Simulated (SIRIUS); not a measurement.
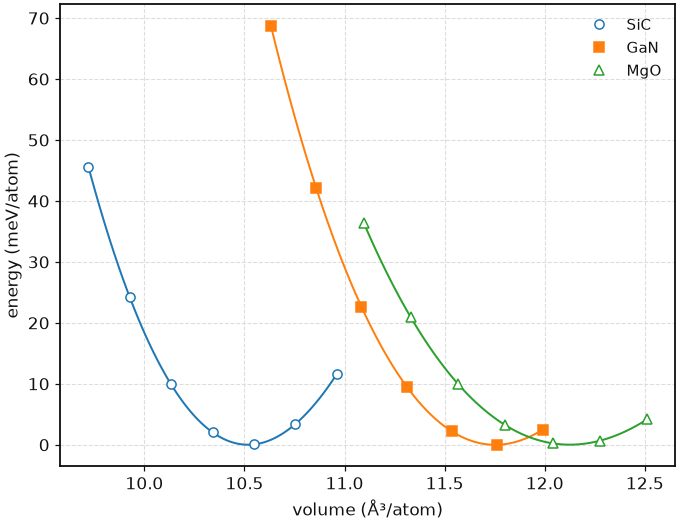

Energy against volume, with one curve for each compound, for GaN, MgO and SiC (all in space group P6_3mc (No. 186)).

Settings that differ: SiC: k mesh 10×10×5; GaN: k mesh 10×10×5; MgO: k mesh 9×9×6.

The fitted equilibrium volumes, smallest first, are SiC 10.518, GaN 11.752, MgO 12.125 Å³/atom. The fitted bulk moduli, smallest first, are MgO 114.3, GaN 172.0, SiC 212.6 GPa.

Method: all-electron LAPW DFT, no spin polarisation; energies at scaled volumes of the given cell, shape and fractions fixed, counted from the fit's minimum, third-order Birch-Murnaghan fit (SIRIUS 7.12.0). Level: PBE.

| setting | value |
| --- | --- |
| occupations | Fermi–Dirac |
| smearing width | 0.05 eV |
| potentials | all electron FP LAPW |

Caveats: the atomic fractions, and in a volume scan the shape, are frozen while scaling, which makes layered, chain and framework solids too stiff.

Time and hardware: 3 timed runs behind this (PBE equation of state; inputs of 4 atoms) took 19 to 28 min of wall time each, on 2 threads of Arm Neoverse V1 or Arm Neoverse V2. The hosts were shared, so the times are rough.
